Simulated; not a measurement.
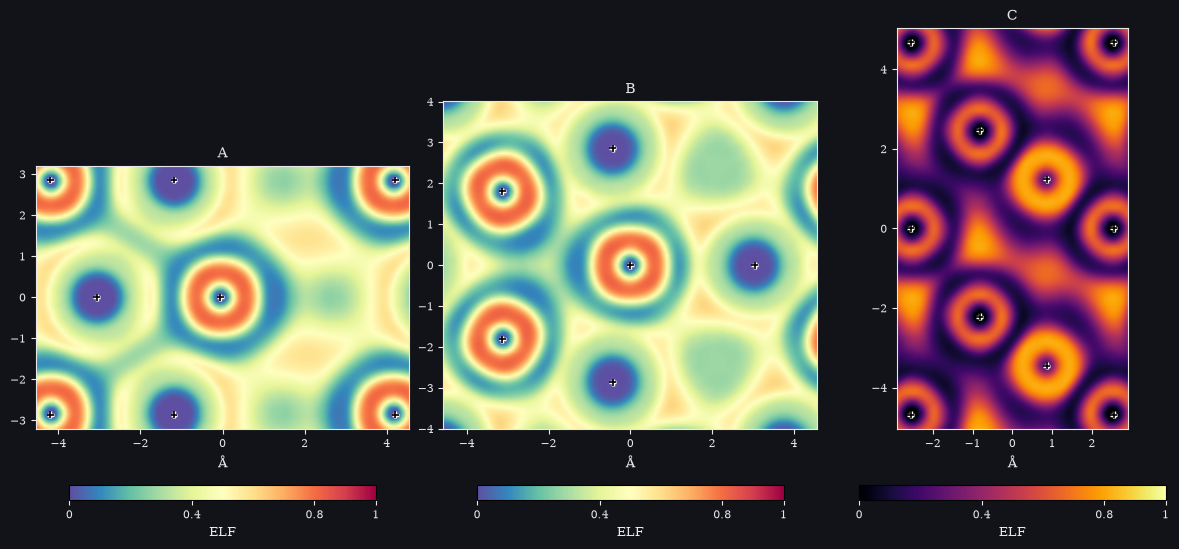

The electron localisation function of 3 systems, each on a plane through atoms (crosses mark nuclei in the plane).

These are results of DFT PBEsol, scalar-relativistic, plane waves, PAW, not measurements.

System 1: Zr5Sb3, the (010) plane of the conventional cell. Space group P6₃/mcm; a cell that goes back to a database of computed crystals (as listed there, or changed since), not necessarily the ambient phase.

```
Zr Sb
1.0
     8.40379    0.00000    0.00000
    -4.20189    7.27789    0.00000
     0.00000    0.00000    5.71324
Zr Sb
10 6
Direct
  0.25302 0.00000 0.25000
  0.25302 0.25302 0.75000
  0.00000 0.74698 0.75000
  0.00000 0.25302 0.25000
  0.74698 0.74698 0.25000
  0.74698 0.00000 0.75000
  0.33333 0.66667 0.00000
  0.66667 0.33333 0.50000
  0.66667 0.33333 0.00000
  0.33333 0.66667 0.50000
  0.61225 0.00000 0.25000
  0.61225 0.61225 0.75000
  0.00000 0.38775 0.75000
  0.00000 0.61225 0.25000
  0.38775 0.38775 0.25000
  0.38775 0.00000 0.75000
```

System 2: Zr5Sn3, the (001) plane of the conventional cell. Space group P6₃/mcm; a cell that goes back to a database of computed crystals (as listed there, or changed since), not necessarily the ambient phase.

System 3: Ti3O, the (010) plane of the conventional cell. Space group P-31c; computed without spin polarisation.

```yaml
crystal:
  lattice:
    - [5.09957, 0.00000, 0.00000]
    - [-2.54979, 4.41636, 0.00000]
    - [0.00000, 0.00000, 9.37284]
  atoms:
    - { symbol: Ti, position: [0.33385, 0.00595, 0.11848] }
    - { symbol: Ti, position: [0.99405, 0.32790, 0.11848] }
    - { symbol: Ti, position: [0.67210, 0.66615, 0.11848] }
    - { symbol: Ti, position: [0.99405, 0.66615, 0.38152] }
    - { symbol: Ti, position: [0.67210, 0.00595, 0.38152] }
    - { symbol: Ti, position: [0.33385, 0.32790, 0.38152] }
    - { symbol: Ti, position: [0.66615, 0.99405, 0.88152] }
    - { symbol: Ti, position: [0.00595, 0.67210, 0.88152] }
    - { symbol: Ti, position: [0.32790, 0.33385, 0.88152] }
    - { symbol: Ti, position: [0.00595, 0.33385, 0.61848] }
    - { symbol: Ti, position: [0.32790, 0.99405, 0.61848] }
    - { symbol: Ti, position: [0.66615, 0.67210, 0.61848] }
    - { symbol: O, position: [0.66667, 0.33333, 0.25000] }
    - { symbol: O, position: [0.33333, 0.66667, 0.75000] }
    - { symbol: O, position: [0.00000, 0.00000, 0.25000] }
    - { symbol: O, position: [0.00000, 0.00000, 0.75000] }
```

Which map belongs to which system?

Answer. Panel A is system 1, Zr5Sb3: the plane holds Zr and Sb. Panel B is system 2, Zr5Sn3: the plane holds Zr and Sn. Zr–Sn (2.90 Å): the ELF is about 0.30 at the midpoint (no localised pair shows between them). Panel C is system 3, Ti3O: the plane holds Ti and O. Ti–O (2.09 Å): the ELF peaks at about 0.80 in the valence shell of O, 0.6 Å from its nucleus, and is about 0.10 at the midpoint; no shared electron pair shows on this line.

Wall time of the runs with 16 atoms in the input: PBEsol single point (2 runs), 2.6 to 3.7 min each; PBEsol cell relaxation, 4.4 min. They ran on 4 threads of Arm Neoverse N1. Launch command: `dft run input.yaml --threads 4 --pin off --max-ram 10240MiB --backend cpu --events-out ev --progress --plain --runs-dir out`. The times give a sense of scale, and aren't a controlled comparison. The hosts were shared, so the times are rough. The program was a development build.
